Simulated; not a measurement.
System: Tl.

```
CELL_PARAMETERS angstrom
1.69355 3.00348 0.00000
0.00000 0.00000 -11.26560
-3.50864 0.07017 0.00000
ATOMIC_POSITIONS crystal
Tl 0.33333 0.25000 0.66667
Tl 0.00000 0.50000 0.00000
Tl 0.66667 0.75000 0.33333
Tl 0.00000 0.00000 0.00000
```

Space group P2₁/m; a cell that goes back to a database of computed crystals (as listed there, or changed since), not necessarily the ambient phase.

Level of theory: Kohn-Sham DFT of a periodic cell, PBEsol, built-in PAW.

What can the converged valence pseudo-density and electron localisation function tell about the bonding?

Tl–Tl (3.45 Å): ρ at the midpoint is about 0.12 e/Å³; the ELF is about 0.15 at the midpoint; no localised pair shows between them.
Tl–Tl (3.51 Å): ρ at the midpoint is about 0.1 e/Å³; the ELF is about 0.15 at the midpoint: no shared electron pair shows on this line.
Tl–Tl (3.57 Å): the density is about 0.1 e/Å³ at the midpoint; the ELF is about 0.15 at the midpoint (no localised pair shows between them).

Metal or insulator at this level of theory?

It is gapless in this calculation (a metal or semimetal).

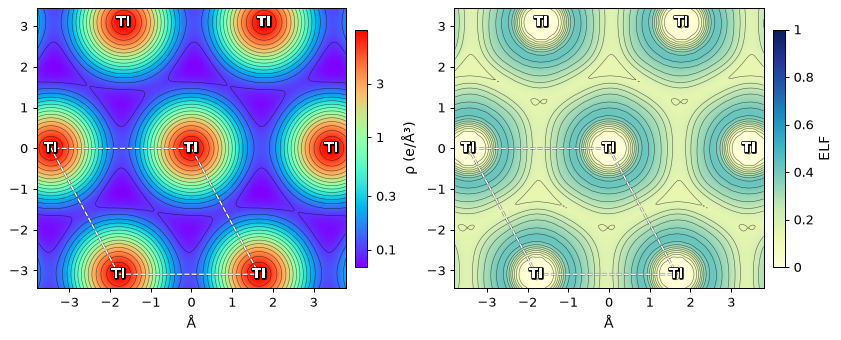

Computed valence pseudo-density and electron localisation function on the (010) plane of the conventional cell, in this order. 

The density is the valence pseudo-density of a PAW calculation; it isn't the true density close to the nuclei.

The PBEsol single point behind this (4 atoms in its input) took 4.1 s (wall time) on 2 threads of AMD EPYC 7R13 (Zen 3), with a peak memory of 0.53 GiB. Command: `dft run input.yaml --threads 2 --pin off --max-ram 5632MiB --backend cpu --events-out ev --progress --plain --runs-dir out`. The host was shared, and the program was a development build.
